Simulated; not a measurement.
**A Fermi-surface study of MoW (Cmmm)**

Input file:

```yaml
crystal:
  lattice:
    - [1.5792827, -2.23429939, 0.0]
    - [1.5792827, 2.23429939, 0.0]
    - [0.0, 0.0, 4.48659404]
  atoms:
    - { symbol: Mo, position: [0.0, 0.0, 0.0] }
    - { symbol: W, position: [0.5, 0.5, 0.5] }
basis:
  ecutwfc: 420
kpoints:
  mp_grid: { grid: [16, 16, 10] }
hamiltonian:
  xc: pbesol
scf:
  occupations: { method: gaussian, width: 0.05 }
output:
  forces: true
  eigenvalues: true
  eigenstates:
    nscf_kmesh: { grid: [22, 22, 12] }
    top_band: c6
    de_dk: true
    localisation: true
  stress: true
checkpoint:
  write: ck
  compress: false
  write_wavefunctions: false
  write_every: 100000
```

Command:

```sh
dft run input.yaml --threads 1 --pin off --max-ram 3072MiB --backend cpu --events-out ev --progress --plain --runs-dir out
```

Level of theory: DFT PBEsol, scalar-relativistic, plane waves, PAW; levels and slopes on a dense k mesh at the converged density. No spin polarisation. Mesh 22×22×12, interpolated with the band slopes. Unrelaxed database geometry (residual pressure −6 GPa). The cell comes from a database of computed structures, not from a measurement.

### 1. The sheets

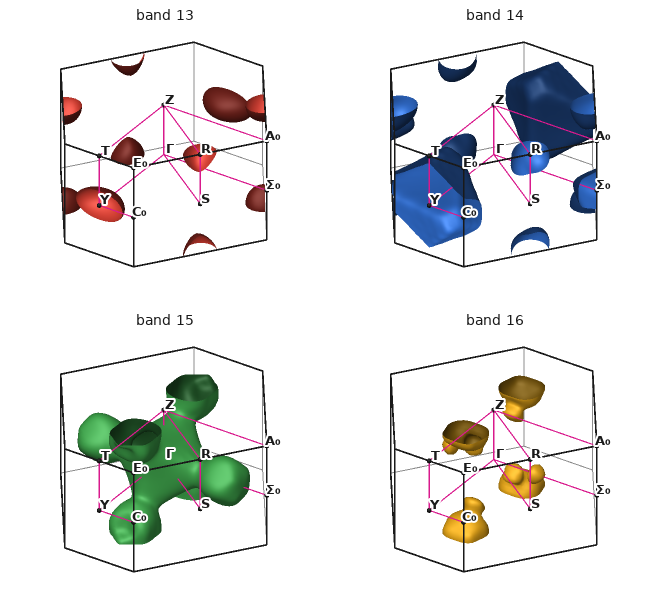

Fermi surface of this crystal. Each panel holds one band. The brighter face of a sheet looks towards empty states.

Question: Summarise the topology of this Fermi surface.

Answer: Four bands cross the Fermi level; this is a three-dimensional metal.

Band 13: one hole pocket centred at Y (0.94 % of the zone) and two hole pockets centred at R (each 0.59 % of the zone).
Band 14: one hole pocket centred at Y (11 % of the zone) and two hole pockets centred at R (each 1.3 % of the zone).
Band 15: one hole pocket centred at Γ (0.86 % of the zone) and one open electron tube parallel to Γ–Z.
Band 16: two electron pockets on the Z–T line (each 1.0 % of the zone) and two electron pockets on the Σ₀–Γ line, no more than about three mesh steps wide (each 0.08 % of the zone).
A pocket cut by a face of the zone is counted once with the part on the opposite face.

Question: How large are the density of states and the plasma frequency?

Answer: The density of states at the Fermi level is 1.0 states/eV per primitive cell. The intraband plasma frequencies along the cartesian axes x, y and z of the cell as given are 7.4, 7.6 and 7.2 eV.

### 2. Cuts and bands

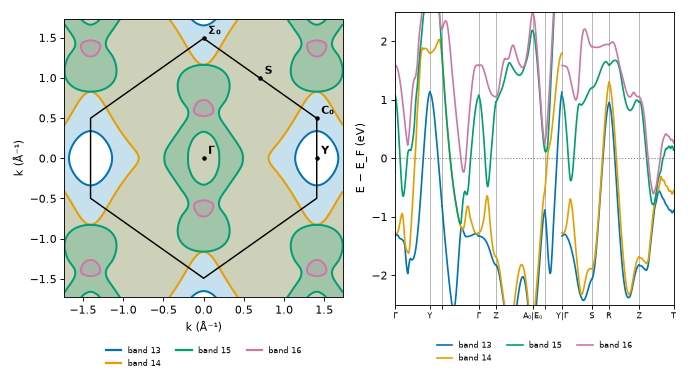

This crystal: cut through the Fermi surface in the plane through Γ, Y and S, filled states shaded, and the bands that cross the Fermi level.

Question: For each band, read its level at the labelled points (eV from the Fermi level).

Answer:
| band | Γ | Y | T | Z | S | R |
| --- | --- | --- | --- | --- | --- | --- |
| band 13 | −1.33 | +1.13 | −0.89 | −1.82 | −2.07 | +0.95 |
| band 14 | −1.27 | +1.80 | −0.55 | −1.69 | −1.89 | +1.30 |
| band 15 | +1.07 | above | +0.14 | +0.96 | +1.20 | +1.59 |
| band 16 | +1.59 | above | +0.26 | +1.05 | +1.91 | +1.94 |

Negative values are filled states; "above" and "below" lie outside the plotted window.

### 3. Nesting

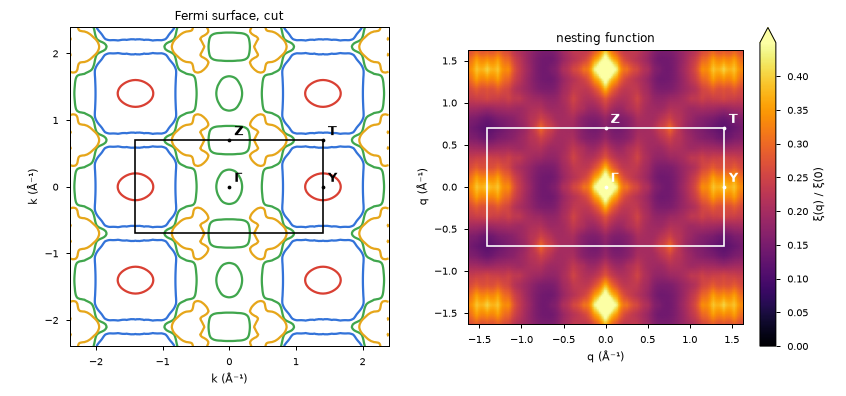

This crystal: a cut of the Fermi surface and the nesting function ξ(q) = Σ δ(ε_k) δ(ε_k+q) over all sheets (each δ a Gaussian as wide as the level changes between mesh points, at least 0.03 eV; heights depend on it), both in the plane through Γ, Y and T.

Question: Where is the strongest nesting away from q = 0?

Answer: The highest maximum lies at Y, at q = (−0.50, 0.50, 0.00) in units of the primitive reciprocal vectors. It reaches 0.41 of the value at q = 0, against a mean of 0.16. A peak of ξ alone doesn't prove an instability there.

### 4. Weight on the atoms

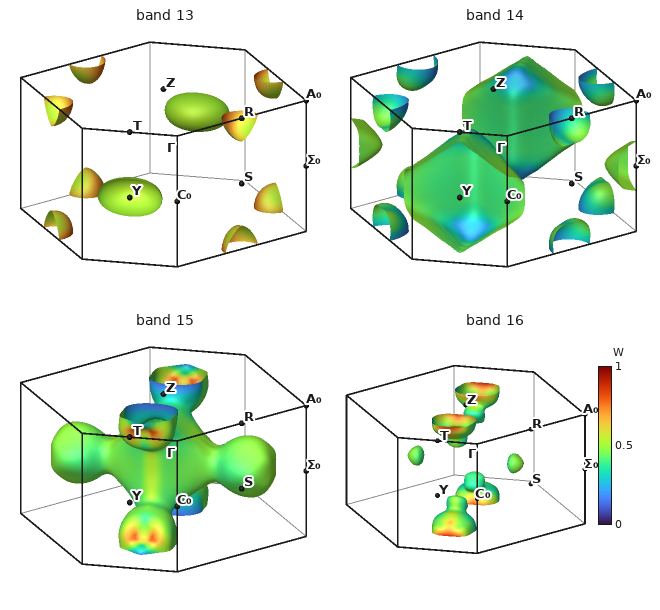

Fermi surface of this crystal, coloured by the weight of the states on W (Voronoi cells).

Question: On which elements do the states at the Fermi level lie?

Answer: Band 13: W (59 %) and Mo (41 %). Band 14: Mo (61 %) and W (39 %). Band 15: Mo (55 %) and W (45 %). Band 16: Mo (54 %) and W (46 %).

### 5. Speeds

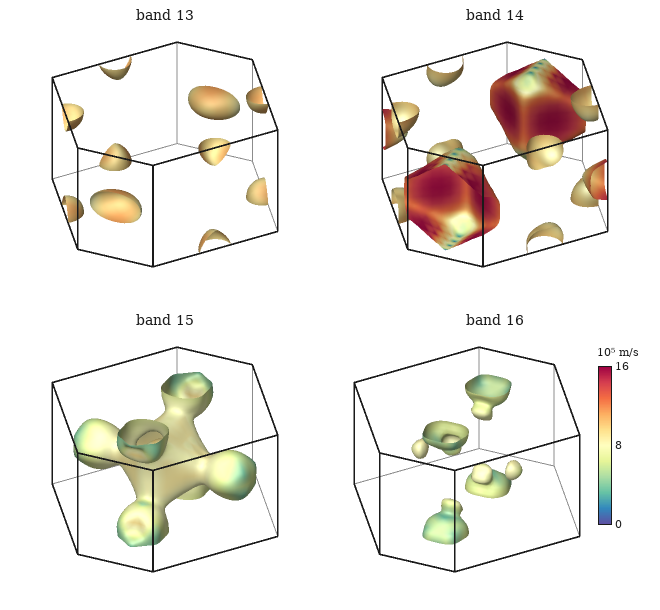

Fermi surface of this crystal, coloured by the Fermi speed.

Question: How fast are the electrons on each sheet?

Answer: Band 13: 8.5 to 11 × 10⁵ m/s over most of the sheet, 9.9 × 10⁵ m/s on average over states. Band 14: 6.8 to 15 × 10⁵ m/s over most of the sheet, 11 × 10⁵ m/s on average over states. Band 15: 4.5 to 9.8 × 10⁵ m/s over most of the sheet, 7.1 × 10⁵ m/s on average over states. Band 16: 4.0 to 8.4 × 10⁵ m/s over most of the sheet, 6.0 × 10⁵ m/s on average over states.

Question: Which of these bands adds most to the density of states at the Fermi level?

Answer: Band 15, with 0.49 of 1.0 states/eV per cell.

### 6. Quantum oscillations

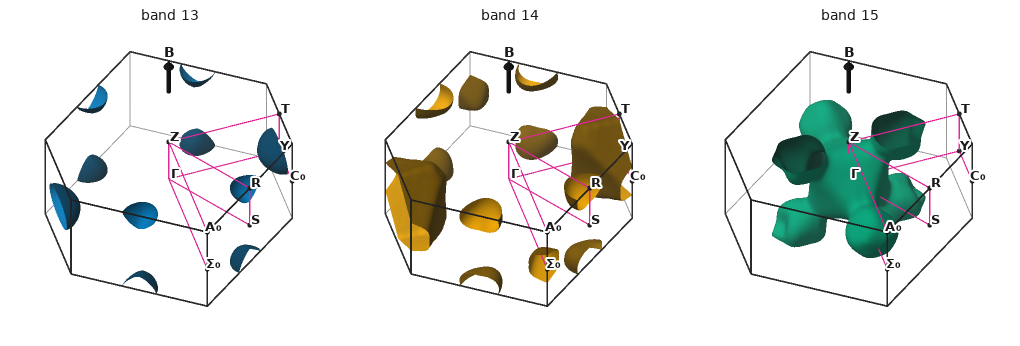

Bands of this crystal with a closed pocket at the Fermi level (other bands may have more); the arrow B points along [001]. Each panel holds one band. The brighter face of a sheet looks towards empty states. Conventional cell: a = 3.16 Å, b = 4.47 Å, c = 4.49 Å, α = 90.00°, β = 90.00°, γ = 90.00°.

Question: Estimate the largest cross-section normal to [001], and the quantum-oscillation frequency for a field along [001], of the pocket of band 13 at Y, the pocket of band 14 at Y and the pocket of band 15 at Γ.

Answer: The hole pocket of band 13 at Y: about 0.26 Å⁻², so F = ħA/2πe ≈ 2.8 kT; it holds 0.019 holes per cell. The hole pocket of band 14 at Y: about 1.1 Å⁻², so F = ħA/2πe ≈ 11 kT; it holds 0.23 holes per cell. The hole pocket of band 15 at Γ: about 0.19 Å⁻², so F = ħA/2πe ≈ 2.0 kT; it holds 0.017 holes per cell.

Spin-orbit coupling is left out; with Mo and W it can split, shift or remove sheets. The mesh is coarse (steps of 0.12 Å⁻¹). Necks and pockets thinner than about two mesh steps aren't resolved, so separate pockets may in truth be joined.

Time for the whole run: 33 s on 1 thread of Arm Neoverse V2, on a shared host, peak memory 0.53 GiB.
